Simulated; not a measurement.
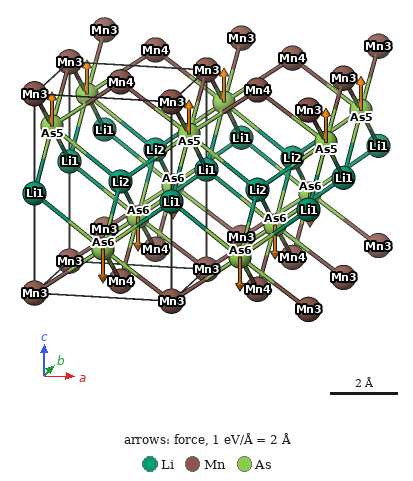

Starting geometry of solid LiMnAs (set up in P4/nmm) (coarse preliminary run) with the computed forces as orange arrows. Style: ball-and-stick. Shown: the cell of the calculation, repeated 2 × 2 × 1 with one cell outlined, slightly off an axis.

Level of theory: DFT PBE, scalar-relativistic, plane waves, PAW. (plane-wave cutoff 420 eV; k-point mesh 6 × 6 × 4; occupations gaussian; smearing width 0.1 eV; collinear spin; cell and atoms relaxed; force threshold 0.05 eV/Å; at most 80 steps)

**What follows when this structure is relaxed?**

It isn't relaxed: the largest force vector, on As atoms, is 0.54 eV/Å. The atoms end up moving mostly along the starting forces (cosine between the two patterns 1.00). After 2 accepted moves (3 points after the start) the energy has fallen by 0.129 eV per cell of the calculation. Largest force component: 0.54 eV/Å at the start, 0.02 eV/Å at the end. The pressure goes from −2.42 to −0.12 GPa. The SCF was repeated once at an unchanged geometry on a basis and grid sized afresh for the cell, which shifted the energy by 1.6 meV per cell of the calculation at most. The largest moves relative to the cell, 0.084 Å, are those of As5 and As6. As6 goes along −c. Mn and Li stay in place. The volume changes by −8.6 %, with a = b 4.263 → 4.132 Å (−3.1 %), c 6.179 → 6.014 Å (−2.7 %). Among the contacts that change: Mn3–As5 2.604 → 2.480 Å, Li1–As5 2.662 → 2.635 Å. Bond angles that change, for instance: As5–Li2–As5 106.4° → 103.3°, As5–Mn4–As5 109.9° → 112.9°. The space group stays P4/nmm (No. 129). The run may lie on a higher electronic state than the lowest, so the end point isn't shown to be the ground-state structure.

Cost: a run of the PBE cell relaxation behind this (6 atoms in its input) needed 74 s of wall time on one thread of Intel Xeon Platinum 8488C (Sapphire Rapids). The command was `dft run input.yaml --threads 1 --pin off --max-ram 2560MiB --backend cpu --events-out ev --progress --plain --runs-dir out`. The host was shared, and the program was a development build.
